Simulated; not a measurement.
# HfTe$_{2}$: single-point calculation

The run: single-point calculation of HfTe$_{2}$ (slab, 6 atoms in the cell). Method and program: DFT PBE+D3(BJ), scalar-relativistic, plane waves, PAW, PAW set soft_1, no spin polarisation.

The structure derives from a Materials Project entry.

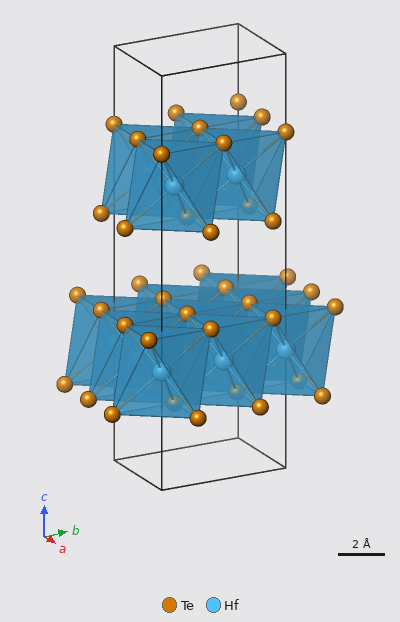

Figure 1. The structure (polyhedral view of the 2 × 2 repeat of the cell, with the vacuum cut short, seen slightly off an axis; polyhedra are completed across the faces of the cell). An atom can appear more than once, as a periodic image.

The input
```yaml
crystal:
  lattice:
    - [3.9029809583, 0.0, 0.0]
    - [-1.9514904792, 3.3800806604, 0.0]
    - [0.0, 0.0, 24.6851090912]
  atoms:
    - { symbol: Te, position: [0.6666666667, 0.3333333333, 0.1822961358] }
    - { symbol: Hf, position: [0.0, 0.0, 0.2550637816] }
    - { symbol: Te, position: [0.3333333333, 0.6666666667, 0.3278314273] }
    - { symbol: Te, position: [0.3333333333, 0.6666666667, 0.5032408202] }
    - { symbol: Hf, position: [-0.3333333333, 0.3333333333, 0.5760084659] }
    - { symbol: Te, position: [0.0, 1.0, 0.6487761116] }
basis:
  ecutwfc: 420
kpoints:
  mp_grid: { grid: [9, 9, 1] }
hamiltonian:
  xc: pbe
  pseudopotentials: { kind: paw, paw: { folder: soft_1 } }
  dispersion: d3bj
scf:
  occupations: { method: gaussian, width: 0.1 }
output:
  forces: true
  eigenvalues: true
  write_density: true
  write_potential: true
  elf: true
  volumetric_format: npy
efield:
  axis: 3
  dipole_correction: true
  ramp_width: 0.04
```

Run on 2 threads of Arm Neoverse N1, 98 GiB of memory available, shared host.

Launch command:
```bash
dft run input.yaml --threads 2 --pin off --max-ram 6144MiB --backend cpu --events-out ev --progress --plain --runs-dir out
```

The program's output
```
Engine: dft, aarch64-unknown-linux-gnu
Pseudopotentials: kind: paw
Pseudopotential: Te, paw, valence charge 16, recommended cutoff 420 eV (normal), [file]
Pseudopotential: Hf, paw, valence charge 26, recommended cutoff 420 eV (normal), [file]
Functional definition: PBE
  parameter kappa = 0.804
  parameter beta = 0.06672455060314922
  exchange = pbe_x(kappa = kappa, mu = beta*pi^2/3)
  correlation = pbe_c(beta = beta)
Crystal: 6 atoms, lattice volume = 325.656 Å³
Basis set: ecut = 420 eV, 6455 PW (Γ), exchange–correlation on 54×54×360 points (8 copies of the dense FFT grid, shifted against one another)
Bands: 70, of which v1, the nominal top of the filled ones, is band 58 counted from 1 (57 counted from 0)
Symmetry: 6 space group operations
k-points: 12 of 81 (time reversal used)
Non-local potential: Te, projectors of the file, l = 0: 2, l = 1: 2, l = 2: 2, l = 3: 1
Non-local potential: Hf, projectors of the file, l = 0: 3, l = 1: 2, l = 2: 2, l = 3: 3
PAW form: soft (Blöchl's): semilocal exchange-correlation on the pseudo side does not see the compensation charge
PAW one-centre angular grid: Te, 590 points (default); XC on 64 Gauss nodes
PAW one-centre angular grid: Hf, 590 points (default); XC on 64 Gauss nodes
Initial density: superposition of atomic densities (neutral atoms: chi_scale 0, normalization atom)
Initial wavefunctions: pseudopotential atomic-orbital guess
Functional: x = pbe(κ = 0.804, μ = 0.2195149727645171), c = pbe(β = 0.06672455060314922)
iter 1 solved again at ethr=1.85e-3 eV; its pass at ethr=3.10e-3 eV (dr2=2.14e0 eV) is discarded
SCF iter   1: F=—  HF=-59372.035950 eV  |F-HF|=—  |Δ(HF+E_count)|=         —  Δρ=2.14e-2  dr2=2.14e0  ethr=1.85e-3  p=-0.000 e·Å  D=-1.49e-7 V/Å  ΔV_dip=0.00 eV  dr2_dipole=1.97e-10  V_vac-E_F(+/−)=5.56/5.56 eV  ⟨swp⟩=1.1  Hψ=4307  notcnv=0
efield: sawtooth ramp at fractional position 0.8955 (placed from the atoms, in the widest stretch of the axis that holds none; the zero of the levels goes with the place), width 0.0400; the density the first Hamiltonian is built on has a dipole p = -0.000 e·Å; the dipole correction subtracts the counter field D = -1.49e-7 V/Å, which shifts the + side's vacuum level by +0.00 eV against the − side's; the planar-averaged density in the ramp window peaks in size at 1.2e-6 e/Å³
preconditioner: auto → LDOS  [metal: Δε(μ)=0.089 eV  Ē_g=11.151 eV  σ=0.100 eV  W_gap=0.41  n_scr=84 (ndim 8)  ℏωp=15.9 eV  f_vac=0.437  D(μ)=1.33/eV (n_scr^D=6)  β→1.0]
SCF iter   2: F=—  HF=-59372.017007 eV  |F-HF|=—  |Δ(HF+E_count)|=   1.89e-2  Δρ=1.54e-2  dr2=1.32e0  ethr=1.84e-3  p=0.000 e·Å  D=2.47e-5 V/Å  ΔV_dip=-0.00 eV  dr2_dipole=1.47e-5  V_vac-E_F(+/−)=4.12/4.12 eV  ⟨swp⟩=3.7  Hψ=2533  notcnv=0  defer=34
SCF iter   3: F=—  HF=-59371.582458 eV  |F-HF|=—  |Δ(HF+E_count)|=   4.35e-1  Δρ=4.72e-3  dr2=9.57e-2  ethr=1.14e-3  p=-0.000 e·Å  D=-8.84e-7 V/Å  ΔV_dip=0.00 eV  dr2_dipole=5.76e-7  V_vac-E_F(+/−)=4.84/4.84 eV  ⟨swp⟩=3.1  Hψ=1716  notcnv=0  defer=54
SCF iter   4: F=—  HF=-59371.541778 eV  |F-HF|=—  |Δ(HF+E_count)|=   4.07e-2  Δρ=1.60e-3  dr2=1.12e-2  ethr=8.25e-5  p=-0.000 e·Å  D=-1.06e-5 V/Å  ΔV_dip=0.00 eV  dr2_dipole=9.12e-9  V_vac-E_F(+/−)=4.80/4.80 eV  ⟨swp⟩=2.0  Hψ=1599  notcnv=0  defer=62
SCF iter   5: F=—  HF=-59371.538891 eV  |F-HF|=—  |Δ(HF+E_count)|=   2.89e-3  Δρ=4.45e-4  dr2=6.74e-4  ethr=9.65e-6  p=-0.000 e·Å  D=-2.41e-6 V/Å  ΔV_dip=0.00 eV  dr2_dipole=1.85e-8  V_vac-E_F(+/−)=4.73/4.73 eV  ⟨swp⟩=2.2  Hψ=1383  notcnv=0  defer=62
SCF iter   6: F=—  HF=-59371.539127 eV  |F-HF|=—  |Δ(HF+E_count)|=   2.36e-4  Δρ=1.33e-4  dr2=3.46e-5  ethr=5.81e-7  p=-0.000 e·Å  D=-3.20e-6 V/Å  ΔV_dip=0.00 eV  dr2_dipole=2.09e-11  V_vac-E_F(+/−)=4.74/4.74 eV  ⟨swp⟩=2.0  Hψ=1017  notcnv=0  defer=62
SCF iter   7: F=—  HF=-59371.539189 eV  |F-HF|=—  |Δ(HF+E_count)|=   6.14e-5  Δρ=3.69e-5  dr2=2.83e-6  ethr=2.99e-8  p=0.000 e·Å  D=1.78e-6 V/Å  ΔV_dip=-0.00 eV  dr2_dipole=9.54e-10  V_vac-E_F(+/−)=4.74/4.74 eV  ⟨swp⟩=2.1  Hψ=1437  notcnv=0  defer=62
SCF iter   8: F=—  HF=-59371.539193 eV  |F-HF|=—  |Δ(HF+E_count)|=   4.12e-6  Δρ=5.40e-6  dr2=1.45e-7  ethr=2.44e-9  p=-0.000 e·Å  D=-1.87e-6 V/Å  ΔV_dip=0.00 eV  dr2_dipole=2.64e-10  V_vac-E_F(+/−)=4.74/4.74 eV  ⟨swp⟩=2.0  Hψ=1161  notcnv=0  defer=62
SCF iter   9: F=-59371.539193 eV  HF=-59371.539193 eV  |F-HF|=1.38e-8  |Δ(HF+E_count)|=   3.37e-8  Δρ=1.98e-6  dr2=1.67e-8  ethr=8.62e-11  p=0.000 e·Å  D=8.98e-7 V/Å  ΔV_dip=-0.00 eV  dr2_dipole=1.35e-10  V_vac-E_F(+/−)=4.74/4.74 eV  ⟨swp⟩=18.6  Hψ=7318  notcnv=0
SCF 1 converged in 9 iterations: F = -59371.539193 eV  dr2 = 1.67e-8
  greatest PAW one-centre occupation: 0.998 electrons in one spin orbital (limit 2), on the Hf atom at site 4 (counted from 0), in its partial waves of l = 0
```

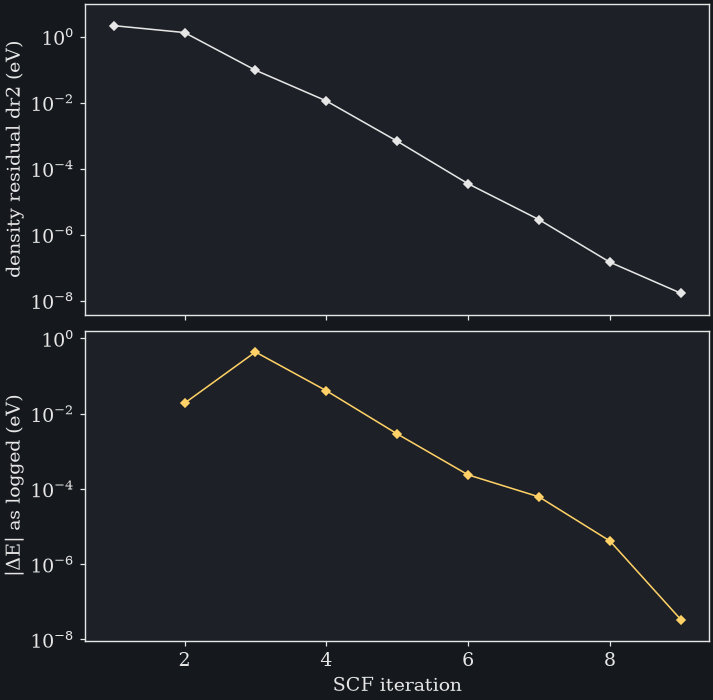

Figure 2. Convergence of the self-consistent field: density residual dr2 and size of the energy change against the SCF iteration. The residual falls at every step.

```
WARN: The output density's exchange-correlation potential varies sharply where the density is thin. Do not read a vacuum level from v_tot or v_xc, or from such a field of the output density. On a cell that repeats whose density bears no net charge and no dipole along the vacuum's axis use v_es (v_loc + v_h of the components); under efield.dipole_correction with no amplitude use v_es + v_field, which holds any external_charges[].barrier, or the levels of the report's work_function block, which leave it out; under a non-zero efield.amplitude the vacuum is tilted and has no level; on a cell that repeats and bears such a dipole with no correction it is tilted too, and efield.dipole_correction with no amplitude gives each side of its ramp a level where efield: is served; in a cell that repeats whose density bears a net charge (total_charge, or a fill off its count) it is curved and has none; of a slab under crystal.periodic whose density bears no net charge use v_es, which has a level on each side, short of where the two are joined; of another it falls or rises all the way out and has none; of a slab beside external_charges read slab_vacuum_level instead, which it has where they leave it neutral. The grid or the basis barely resolves most such structure, and the values can differ between equally converged runs; as a rule a tighter scf.convergence.dr2_threshold does not remove it. Where the density itself ripples (under the LDA too) a higher basis.ecutwfc lessens it. The files hold the spikes' plane waves up to the density's cutoff. Files: v_tot_of_output_density and the like, and their columns of v_z.tsv (output.write_potential); v_xc_of_output_density and the like, and their columns of v_comp_z.tsv (output.write_potential_components). Measured: with its Gaussian average of σ = 0.25 Å subtracted twice, the exchange-correlation potential is over 0.1 eV at 109 of the grid points where the equally averaged density (valence and model cores) is under 1e-3 e/Å³, and 0.847 eV at the most among them, at an averaged density of 5.3e-8 e/Å³. The input density's (outcome.potential() and, of a run that writes arrays, v_tot and v_xc) is over 0.1 eV, so measured, at 27 points of its own thin density, 0.115 eV at the most. See output.write_potential in the manual, Limitations
SCF converged after 9 iterations
Free energy (F): -59371.539193 eV
Harris-Foulkes:  -59371.539193 eV  (|F-HF|=1.38e-8)
Internal energy: -59371.524681 eV  (E = F + TS)
E sigma→0 (E₀):  -59371.531937 eV
Entropy (-TS):   -0.014512 eV (-2.419 meV/atom)
Fermi energy:    3.887707 eV
Dipole field:    D = 0.000013 V/Å  (p = 0.000024 e·Å, saw-weighted, corrected)
Work function:   Φ+ = 4.7367 eV   Φ− = 4.7371 eV
Levels:          The Fermi level and band energies are counted from a zero that moves with the ramp; work functions are not
--- Per-component energies (eV) ---
  E_band       = -2135.182155
  E_kinetic    = 1500.110236
  E_local      = -91275.744149  (includes V_loc(G=0)·N_el)
  E_nonlocal   = 386.296097
  E_hartree    = 44938.193265
  E_xc         = -1019.695439
  E_vxc        = -913.259133  (∫ρ·V_xc dr)
  E_paw        = -34084.012256  (= ΣΔE_a)
  E_vpaw       = -1708.989510  (= ΣTr[D̂ρ^β])
  E_aug_tail   = 0.000526  (compensation charges beyond the density's cutoff)
  E_efield     = 0.000000  (sawtooth field / dipole correction)
  E_vefield    = 0.000000  (∫n·V_field dr)
  E_ewald      = 20185.356032
  E_disp       = -2.028993  (pairwise vdW)
  E_smearing   = -0.014512  (= −TS)
  E_closure    = -0.000000  (closes the sum)
  Σ components = -59371.539193   (vs F -59371.539193, Δ=0.00e0)
--- Forces (eV/Å), atoms counted from 1 ---
  atom   1  Te    -0.00000000     0.00000000     0.02574298
  atom   2  Hf     0.00000000    -0.00000000     0.03888970
  atom   3  Te     0.00000000    -0.00000000     0.04139842
  atom   4  Te    -0.00000000     0.00000000    -0.04141018
  atom   5  Hf    -0.00000000     0.00000000    -0.03889027
  atom   6  Te     0.00000000    -0.00000000    -0.02572174
  max |Σ_I F_I| component: 8.90e-6 eV/Å
--- Band table (eV; the first three rows and the last of 12) ---
  k-point 0: bands = ["-58.9333", "-58.9333", "-32.4524", "-32.4524", "-32.4524", "-32.4524", "-32.4389", "-32.4389", "-32.4389", "-32.4389", "-32.4318", "-32.4318", "-32.4318", "-32.4318", "-32.4217", "-32.4212", "-32.4170", "-32.4170", "-32.4170", "-32.4170", "-32.4055", "-32.4055", "-27.5191", "-27.5191", "-27.5123", "-27.5123", "-27.5123", "-27.5123", "-8.9011", "-8.9009", "-8.8764", "-8.8762", "-8.8759", "-8.8758", "-8.8611", "-8.8611", "-8.8609", "-8.8609", "-8.8564", "-8.8564", "-8.8562", "-8.8562", "-8.1348", "-8.1065", "-7.1499", "-7.1025", "-0.8079", "-0.5807", "1.9986", "1.9986", "2.0062", "2.0062", "2.1102", "2.6524", "4.4035", "4.4035", "4.4356", "4.4356", "4.7547", "4.9236", "4.9236", "4.9238", "4.9238", "5.0136", "7.7629", "8.0764", "8.0901", "8.0901", "8.1552", "8.1552"]
  k-point 1: bands = ["-58.9331", "-58.9330", "-32.4524", "-32.4524", "-32.4518", "-32.4518", "-32.4390", "-32.4390", "-32.4383", "-32.4383", "-32.4321", "-32.4320", "-32.4318", "-32.4317", "-32.4214", "-32.4208", "-32.4172", "-32.4172", "-32.4170", "-32.4170", "-32.4052", "-32.4052", "-27.5223", "-27.5222", "-27.5161", "-27.5161", "-27.5144", "-27.5144", "-8.8994", "-8.8992", "-8.8772", "-8.8770", "-8.8746", "-8.8745", "-8.8624", "-8.8622", "-8.8608", "-8.8606", "-8.8589", "-8.8588", "-8.8562", "-8.8561", "-7.9998", "-7.9710", "-7.0992", "-7.0532", "-0.6514", "-0.4241", "1.3650", "1.4949", "2.0325", "2.0413", "2.5461", "2.9460", "3.1812", "3.2019", "3.8251", "3.8466", "4.7249", "4.8319", "5.3806", "5.4900", "5.5044", "5.5951", "7.3825", "7.5133", "7.9698", "8.0346", "8.1580", "8.4301"]
  k-point 2: bands = ["-58.9325", "-58.9325", "-32.4524", "-32.4524", "-32.4504", "-32.4504", "-32.4392", "-32.4392", "-32.4368", "-32.4368", "-32.4327", "-32.4326", "-32.4317", "-32.4316", "-32.4205", "-32.4200", "-32.4177", "-32.4177", "-32.4169", "-32.4169", "-32.4042", "-32.4042", "-27.5473", "-27.5473", "-27.5198", "-27.5197", "-27.5088", "-27.5087", "-8.8954", "-8.8953", "-8.8804", "-8.8802", "-8.8716", "-8.8714", "-8.8649", "-8.8648", "-8.8618", "-8.8616", "-8.8603", "-8.8602", "-8.8554", "-8.8553", "-7.6306", "-7.6006", "-6.9615", "-6.9196", "-0.2475", "-0.0323", "0.7167", "0.8206", "1.5726", "1.6108", "2.0567", "2.0686", "2.6253", "2.9731", "3.2553", "3.2768", "4.3819", "4.4395", "5.7720", "6.0079", "6.0267", "6.0285", "7.0813", "7.3855", "7.9274", "7.9963", "8.7494", "9.0120"]
  k-point 11: bands = ["-58.9312", "-58.9311", "-32.4510", "-32.4510", "-32.4491", "-32.4491", "-32.4367", "-32.4367", "-32.4356", "-32.4356", "-32.4332", "-32.4332", "-32.4318", "-32.4318", "-32.4197", "-32.4195", "-32.4173", "-32.4173", "-32.4173", "-32.4170", "-32.4022", "-32.4022", "-27.5697", "-27.5697", "-27.5697", "-27.5697", "-27.4912", "-27.4912", "-8.8880", "-8.8878", "-8.8878", "-8.8876", "-8.8646", "-8.8645", "-8.8644", "-8.8643", "-8.8628", "-8.8628", "-8.8627", "-8.8627", "-8.8565", "-8.8564", "-6.5418", "-6.4945", "-6.4945", "-6.4776", "-0.3222", "-0.3222", "0.2296", "0.2296", "0.2358", "0.2454", "1.3324", "1.3324", "1.4322", "1.6934", "1.6934", "1.9141", "5.6200", "5.6200", "5.9361", "6.0035", "6.0035", "6.0860", "7.7682", "7.7784", "7.7784", "7.9151", "8.6906", "8.6906"]
```

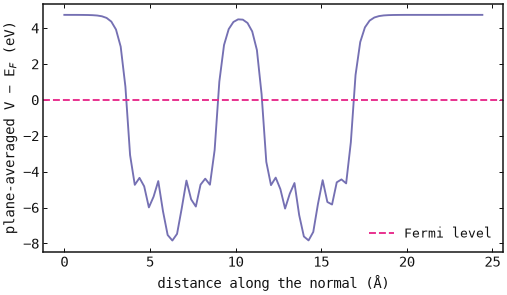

Figure 3. Plane average of the electrostatic potential energy of an electron across the cell, from the Fermi level. The vacuum level lies 4.74 eV above the Fermi level.

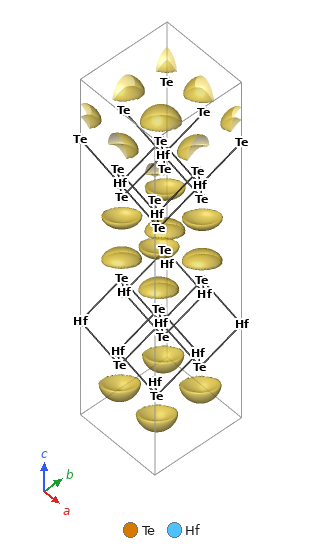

Figure 4. Isosurface of the ELF at 0.75 (yellow), seen at an oblique angle. Only the valence region is drawn (cores and ρ < 0.01 e/Å³ removed). Sticks mark near contacts. Values along the shortest contacts: Hf–Te (2.88 Å): the ELF is about 0.55 at the midpoint; no shared pair; the contact is polar. In a PAW calculation such maps are meaningful between the atoms, not at the nuclei.

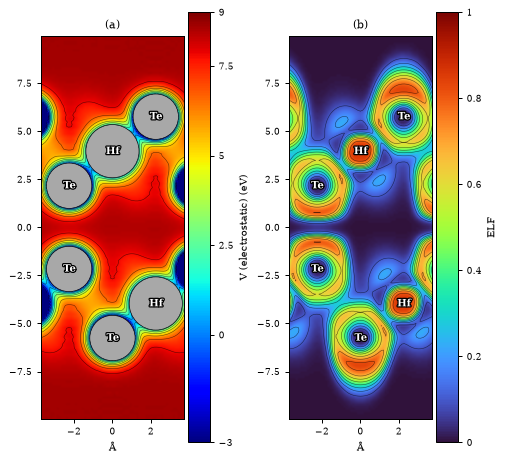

Figure 5. (a) electrostatic potential energy of an electron; (b) electron localisation function on the (110) plane of the calculation cell, a cut from vacuum to vacuum. Grey discs, where drawn, cover atomic cores. Atoms in the plane: Te and Hf. Hf–Te (2.88 Å): the ELF is about 0.55 at the midpoint; a polar contact without a shared pair, in a metal. The strong features right at Hf lie inside the PAW spheres (semicore, d or f shells) and say nothing about bonding.

Results in brief

```tsv
quantity	value
outcome	converged
electrons treated	116
free energy	−59371.5392 eV
work function, top face	4.74 eV
work function, bottom face	4.74 eV
Fermi energy	3.888 eV
gap on the k-point mesh	none (metallic)
work function (upper face)	4.74 eV
largest force (length of the vector)	0.041 eV/Å
wall time	38 s (CPU time 72 s)
peak memory	0.68 GiB
```

Remarks

Warnings of the run: the exchange-correlation potential is rough where the density is thin. Spin–orbit coupling is left out, which matters for Hf.
